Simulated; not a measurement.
# Run report: WS2, single-point calculation

WS2 (slab, 6 atoms in the cell), computed with DFT PBE+D3(BJ), scalar-relativistic, plane waves, PAW, PAW set soft_1, no spin polarisation.

The structure derives from an entry of the Crystallography Open Database.

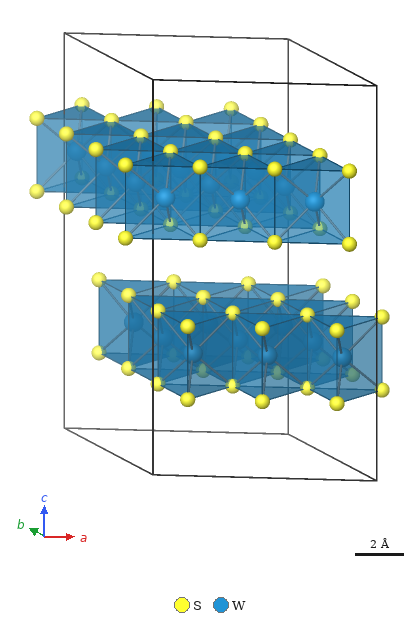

*The structure (polyhedral view of the 3 × 3 repeat of the cell, with the vacuum cut short, seen slightly off an axis; polyhedra are completed across the faces of the cell). An atom can appear more than once, as a periodic image.*

### Input
```yaml
crystal:
  lattice:
    - [3.1595457497, 0.0, 0.0]
    - [-1.5797728749, 2.7362468836, 0.0]
    - [0.0, 0.0, 23.8042575719]
  atoms:
    - { symbol: S, position: [0.3333333333, 0.6666666667, 0.1890418126] }
    - { symbol: W, position: [0.6666666667, 0.3333333333, 0.2552511581] }
    - { symbol: S, position: [0.3333333333, 0.6666666667, 0.3214605103] }
    - { symbol: S, position: [0.5, 0.6666666667, 0.4785752612] }
    - { symbol: W, position: [0.1666666667, 1.0, 0.5447846067] }
    - { symbol: S, position: [0.5, 0.6666666667, 0.6109939589] }
basis:
  ecutwfc: 420
kpoints:
  mp_grid: { grid: [9, 9, 1] }
hamiltonian:
  xc: pbe
  pseudopotentials: { kind: paw, paw: { folder: soft_1 } }
  dispersion: d3bj
scf:
  occupations: { method: gaussian, width: 0.05 }
output:
  forces: true
  eigenvalues: true
  write_density: true
  write_potential: true
  elf: true
  volumetric_format: npy
efield:
  axis: 3
  dipole_correction: true
  ramp_width: 0.04
```

Machine: 1 thread of Arm Neoverse V1, 24 GiB of memory available, shared host.

Launched with:
```bash
dft run input.yaml --threads 1 --pin off --max-ram 3072MiB --backend cpu --events-out ev --progress --plain --runs-dir out
```

### What the program printed
```
Engine: dft, aarch64-unknown-linux-gnu
Pseudopotentials: kind: paw
Pseudopotential: S, paw, valence charge 6, recommended cutoff 420 eV (normal), [file]
Pseudopotential: W, paw, valence charge 14, recommended cutoff 420 eV (normal), [file]
Functional definition: PBE
  parameter kappa = 0.804
  parameter beta = 0.06672455060314922
  exchange = pbe_x(kappa = kappa, mu = beta*pi^2/3)
  correlation = pbe_c(beta = beta)
Crystal: 6 atoms, lattice volume = 205.795 Å³
Basis set: ecut = 420 eV, 3979 PW (Γ), exchange–correlation on 48×48×320 points (8 copies of the dense FFT grid, shifted against one another)
Bands: 32, of which v1, the nominal top of the filled ones, is band 26 counted from 1 (25 counted from 0)
Symmetry: 1 space group operations
k-points: 41 of 81 (time reversal used)
Non-local potential: S, projectors of the file, l = 0: 2, l = 1: 2, l = 2: 1
Non-local potential: W, projectors of the file, l = 0: 3, l = 1: 2, l = 2: 2, l = 3: 1
PAW form: soft (Blöchl's): semilocal exchange-correlation on the pseudo side does not see the compensation charge
PAW one-centre angular grid: S, 110 points (default); XC on 64 Gauss nodes
PAW one-centre angular grid: W, 590 points (default); XC on 64 Gauss nodes
Initial density: superposition of atomic densities (neutral atoms: chi_scale 0, normalization atom)
Initial wavefunctions: pseudopotential atomic-orbital guess
Functional: x = pbe(κ = 0.804, μ = 0.2195149727645171), c = pbe(β = 0.06672455060314922)
SCF iter   1: F=—  HF=-24387.939538 eV  |F-HF|=—  |Δ(HF+E_count)|=         —  Δρ=3.41e-2  dr2=2.73e0  ethr=3.10e-3  p=0.000 e·Å  D=1.23e-8 V/Å  ΔV_dip=-0.00 eV  dr2_dipole=2.08e-7  V_vac-E_F(+/−)=5.70/5.70 eV  ⟨swp⟩=9.7  Hψ=7813  notcnv=0
efield: sawtooth ramp at fractional position 0.8800 (placed from the atoms, in the widest stretch of the axis that holds none; the zero of the levels goes with the place), width 0.0400; the density the first Hamiltonian is built on has a dipole p = 0.000 e·Å; the dipole correction subtracts the counter field D = 1.23e-8 V/Å, which shifts the + side's vacuum level by -0.00 eV against the − side's; the planar-averaged density in the ramp window peaks in size at 1.0e-6 e/Å³
preconditioner: auto → none  [insulator: Δε(μ)=1.719 eV  Ē_g=8.720 eV  σ=0.050 eV  W_gap=1.00  n_scr=16 (ndim 8)  ℏωp=15.5 eV  f_vac=0.439  D(μ)=0.00/eV (n_scr^D=0)  ε∞_Penn≈4.2]
SCF iter   2: F=—  HF=-24387.195143 eV  |F-HF|=—  |Δ(HF+E_count)|=   7.44e-1  Δρ=1.50e-2  dr2=5.34e-1  ethr=3.10e-3  p=-0.000 e·Å  D=-3.02e-4 V/Å  ΔV_dip=0.01 eV  dr2_dipole=4.74e-6  V_vac-E_F(+/−)=4.95/4.95 eV  ⟨swp⟩=3.9  Hψ=3602  notcnv=0  defer=71
SCF iter   3: F=—  HF=-24387.252266 eV  |F-HF|=—  |Δ(HF+E_count)|=   5.71e-2  Δρ=1.25e-2  dr2=9.23e-1  ethr=1.03e-3  p=0.001 e·Å  D=9.47e-4 V/Å  ΔV_dip=-0.02 eV  dr2_dipole=6.28e-5  V_vac-E_F(+/−)=4.28/4.30 eV  ⟨swp⟩=3.7  Hψ=2684  notcnv=0  defer=69
SCF iter   4: F=—  HF=-24387.112659 eV  |F-HF|=—  |Δ(HF+E_count)|=   1.40e-1  Δρ=5.55e-3  dr2=4.96e-2  ethr=1.03e-3  p=-0.001 e·Å  D=-1.08e-3 V/Å  ΔV_dip=0.03 eV  dr2_dipole=7.04e-5  V_vac-E_F(+/−)=4.76/4.74 eV  ⟨swp⟩=3.3  Hψ=2432  notcnv=0  defer=68
SCF iter   5: F=—  HF=-24387.118245 eV  |F-HF|=—  |Δ(HF+E_count)|=   5.59e-3  Δρ=2.24e-3  dr2=1.24e-1  ethr=9.54e-5  p=0.007 e·Å  D=6.10e-3 V/Å  ΔV_dip=-0.15 eV  dr2_dipole=2.37e-3  V_vac-E_F(+/−)=4.81/4.95 eV  ⟨swp⟩=4.0  Hψ=2528  notcnv=0  defer=67
SCF iter   6: F=—  HF=-24387.106523 eV  |F-HF|=—  |Δ(HF+E_count)|=   1.17e-2  Δρ=4.59e-4  dr2=5.95e-4  ethr=9.54e-5  p=0.000 e·Å  D=2.73e-4 V/Å  ΔV_dip=-0.01 eV  dr2_dipole=3.07e-6  V_vac-E_F(+/−)=4.69/4.70 eV  ⟨swp⟩=3.1  Hψ=1963  notcnv=0  defer=68
SCF iter   7: F=—  HF=-24387.106516 eV  |F-HF|=—  |Δ(HF+E_count)|=   6.97e-6  Δρ=1.28e-4  dr2=1.23e-4  ethr=1.14e-6  p=0.001 e·Å  D=1.06e-3 V/Å  ΔV_dip=-0.03 eV  dr2_dipole=4.97e-5  V_vac-E_F(+/−)=4.66/4.68 eV  ⟨swp⟩=3.3  Hψ=2735  notcnv=0  defer=68
SCF iter   8: F=—  HF=-24387.106578 eV  |F-HF|=—  |Δ(HF+E_count)|=   6.19e-5  Δρ=1.76e-4  dr2=5.54e-4  ethr=2.36e-7  p=-0.002 e·Å  D=-2.02e-3 V/Å  ΔV_dip=0.05 eV  dr2_dipole=2.82e-4  V_vac-E_F(+/−)=4.70/4.66 eV  ⟨swp⟩=2.9  Hψ=2461  notcnv=0  defer=67  recentre
SCF iter   9: F=—  HF=-24387.106502 eV  |F-HF|=—  |Δ(HF+E_count)|=   7.64e-5  Δρ=5.48e-5  dr2=1.39e-5  ethr=2.36e-7  p=0.000 e·Å  D=3.41e-4 V/Å  ΔV_dip=-0.01 eV  dr2_dipole=4.48e-6  V_vac-E_F(+/−)=4.67/4.68 eV  ⟨swp⟩=2.1  Hψ=1808  notcnv=0  defer=67
SCF iter  10: F=—  HF=-24387.106351 eV  |F-HF|=—  |Δ(HF+E_count)|=   1.50e-4  Δρ=2.85e-5  dr2=4.47e-6  ethr=2.68e-8  p=0.000 e·Å  D=4.25e-5 V/Å  ΔV_dip=-0.00 eV  dr2_dipole=1.31e-8  V_vac-E_F(+/−)=4.67/4.68 eV  ⟨swp⟩=2.2  Hψ=2115  notcnv=0  defer=67
SCF iter  11: F=—  HF=-24387.106351 eV  |F-HF|=—  |Δ(HF+E_count)|=   5.75e-7  Δρ=1.26e-5  dr2=1.65e-7  ethr=8.59e-9  p=0.000 e·Å  D=1.78e-5 V/Å  ΔV_dip=-0.00 eV  dr2_dipole=6.09e-9  V_vac-E_F(+/−)=4.67/4.68 eV  ⟨swp⟩=2.0  Hψ=1754  notcnv=0  defer=67
SCF iter  12: F=-24387.106351 eV  HF=-24387.106351 eV  |F-HF|=8.65e-9  |Δ(HF+E_count)|=   4.87e-8  Δρ=4.34e-6  dr2=2.90e-8  ethr=1.92e-10  p=-0.000 e·Å  D=-4.79e-6 V/Å  ΔV_dip=0.00 eV  dr2_dipole=2.50e-10  V_vac-E_F(+/−)=4.67/4.67 eV  ⟨swp⟩=20.6  Hψ=12410  notcnv=0
SCF 1 converged in 12 iterations: F = -24387.106351 eV  dr2 = 2.90e-8
  greatest PAW one-centre occupation: 0.999 electrons in one spin orbital (limit 2), on the W atom at site 1 (counted from 0), in its partial waves of l = 0
```

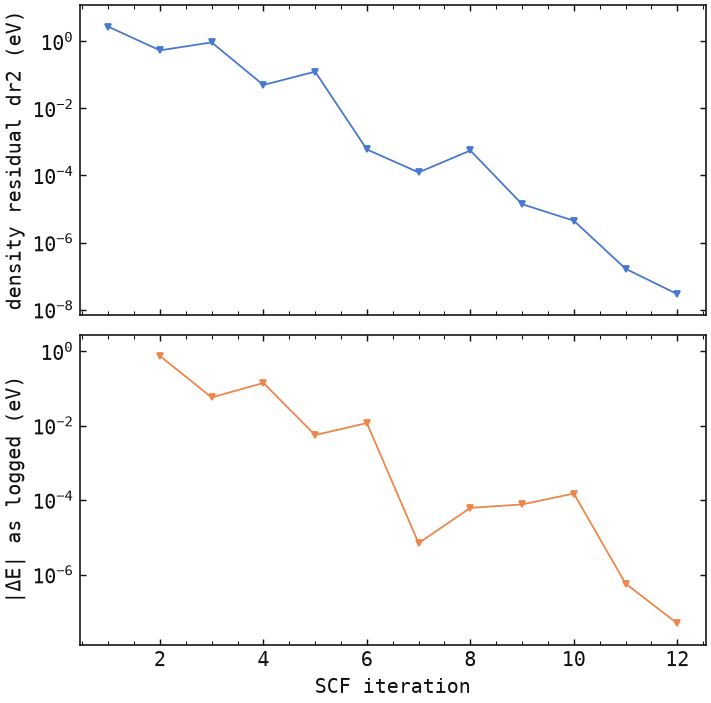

*Convergence of the self-consistent field: density residual dr2 and size of the energy change against the SCF iteration.*

The residual falls unevenly and jumps up by a factor of two or more 2 times on the way down.

```
SCF converged after 12 iterations
Free energy (F): -24387.106351 eV
Harris-Foulkes:  -24387.106351 eV  (|F-HF|=8.65e-9)
Internal energy: -24387.106351 eV  (E = F + TS)
E sigma→0 (E₀):  -24387.106351 eV
Fermi energy:    3.980123 eV
Dipole field:    D = 0.000016 V/Å  (p = 0.000018 e·Å, saw-weighted, corrected)
Work function:   Φ+ = 4.6746 eV   Φ− = 4.6750 eV
Levels:          The Fermi level and band energies are counted from a zero that moves with the ramp; work functions are not
--- Per-component energies (eV) ---
  E_band       = -794.269836
  E_kinetic    = 1268.512736
  E_local      = -28885.559913  (includes V_loc(G=0)·N_el)
  E_nonlocal   = 87.615022
  E_hartree    = 13946.228596
  E_xc         = -891.858899
  E_vxc        = -794.780083  (∫ρ·V_xc dr)
  E_paw        = -19589.384918  (= ΣΔE_a)
  E_vpaw       = -362.503462  (= ΣTr[D̂ρ^β])
  E_aug_tail   = 0.000309  (compensation charges beyond the density's cutoff)
  E_efield     = 0.000000  (sawtooth field / dipole correction)
  E_vefield    = 0.000000  (∫n·V_field dr)
  E_ewald      = 9679.407936
  E_disp       = -2.067220  (pairwise vdW)
  E_smearing   = -0.000000  (= −TS)
  E_closure    = 0.000000  (closes the sum)
  Σ components = -24387.106351   (vs F -24387.106351, Δ=0.00e0)
--- Forces (eV/Å), atoms counted from 1 ---
  atom   1  S      0.00024472    -0.00016654     0.00579529
  atom   2  W     -0.00402444     0.00058508     0.03583635
  atom   3  S     -0.00778092     0.00045875     0.03876095
  atom   4  S      0.00778092    -0.00045872    -0.03877456
  atom   5  W      0.00402441    -0.00058502    -0.03582521
  atom   6  S     -0.00024481     0.00016644    -0.00580096
  max |Σ_I F_I| component: 8.14e-6 eV/Å
--- Band table (eV; the first three rows and the last of 41) ---
  k-point 0: bands = ["-70.9846", "-70.9846", "-35.2513", "-35.2513", "-35.0723", "-35.0723", "-35.0723", "-35.0723", "-11.8807", "-11.8530", "-10.2592", "-10.2031", "-3.5611", "-3.3663", "0.1519", "0.1524", "0.1538", "0.1543", "0.4889", "1.0427", "1.3971", "1.3984", "1.4010", "1.4023", "2.6839", "3.0736", "5.8965", "5.9026", "5.9098", "5.9148", "6.0263", "6.0313"]
  k-point 1: bands = ["-70.9825", "-70.9824", "-35.2435", "-35.2435", "-35.1154", "-35.1153", "-35.0823", "-35.0823", "-11.6739", "-11.6460", "-10.1806", "-10.1271", "-3.3160", "-3.1196", "-0.3629", "-0.3584", "0.0403", "0.3363", "0.3542", "0.3558", "1.0863", "1.0895", "1.4783", "1.7134", "2.6195", "2.9146", "5.5091", "5.6595", "5.7560", "5.8310", "5.8568", "5.8722"]
  k-point 2: bands = ["-70.9770", "-70.9769", "-35.2237", "-35.2237", "-35.2230", "-35.2230", "-35.1075", "-35.1075", "-11.1094", "-11.0810", "-9.9676", "-9.9211", "-2.7454", "-2.5635", "-1.3561", "-1.3349", "-0.7783", "-0.6335", "0.4615", "0.4652", "0.8660", "0.8694", "1.2261", "1.5177", "2.1879", "2.3009", "5.0788", "5.3880", "5.5786", "5.5931", "5.9736", "6.1344"]
  k-point 40: bands = ["-70.9676", "-70.9675", "-35.3821", "-35.3821", "-35.1898", "-35.1898", "-35.1711", "-35.1710", "-9.9334", "-9.9078", "-9.5327", "-9.5027", "-3.0883", "-3.0570", "-2.0474", "-2.0261", "-1.4849", "-1.3268", "-0.5333", "-0.4681", "0.7210", "0.7637", "0.9388", "1.0894", "2.1561", "2.1634", "5.4005", "5.5884", "6.1215", "6.1514", "6.6780", "6.7887"]
```

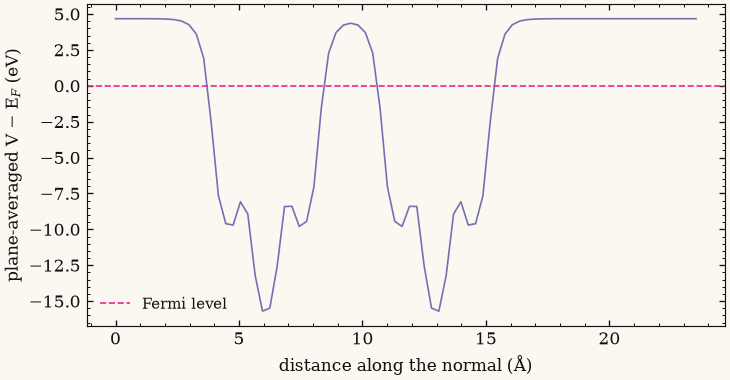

*Plane average of the electrostatic potential energy of an electron across the cell, from the Fermi level.*

The vacuum level lies 4.67 eV above the Fermi level.

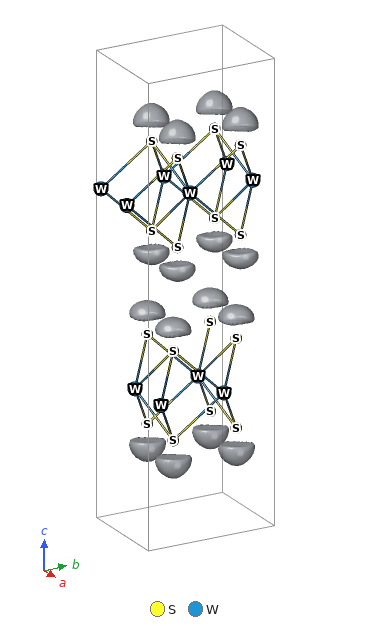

*Isosurface of the ELF at 0.9 (grey), seen slightly off an axis. Only the valence region is drawn (cores and ρ < 0.01 e/Å³ removed). Sticks mark near contacts.*

Values along some short contacts: W–S (2.41 Å): the ELF is about 0.50 at the midpoint. The fields are those of the smooth PAW valence density.

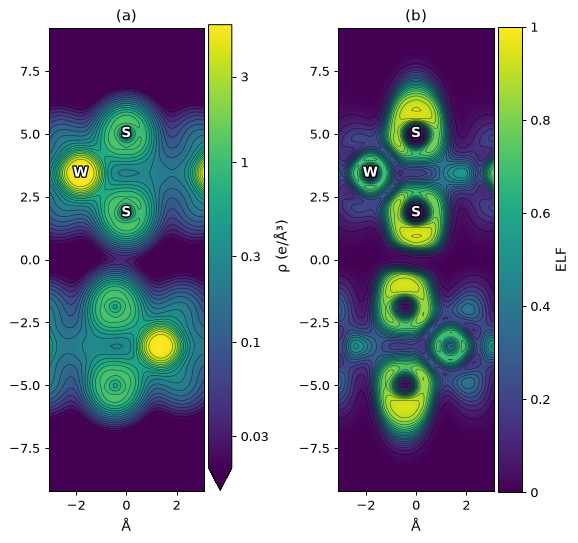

*(a) valence charge density (pseudo); (b) electron localisation function on the (110) plane of the calculation cell, a cut from vacuum to vacuum.*

The section cuts through S and W sites. W–S (2.41 Å): ρ is about 0.63 e/Å³ halfway; the ELF is about 0.50 at the midpoint. The density dies away to nearly zero in the vacuum. The strong features right at W lie inside the PAW spheres (semicore, d or f shells) and say nothing about bonding.

### Results in brief

```tsv
quantity	value
outcome	converged
electrons treated	52
free energy	−24387.1064 eV
vacuum level above the Fermi level, top face	4.67 eV
vacuum level above the Fermi level, bottom face	4.67 eV
Fermi energy	3.980 eV
gap on the k-point mesh	1.81 eV
vacuum level above the Fermi level (upper face)	4.67 eV
largest force (length of the vector)	0.040 eV/Å
wall time	39 s
peak memory	0.48 GiB
```

### Notes

Spin–orbit coupling is left out, which matters for W.
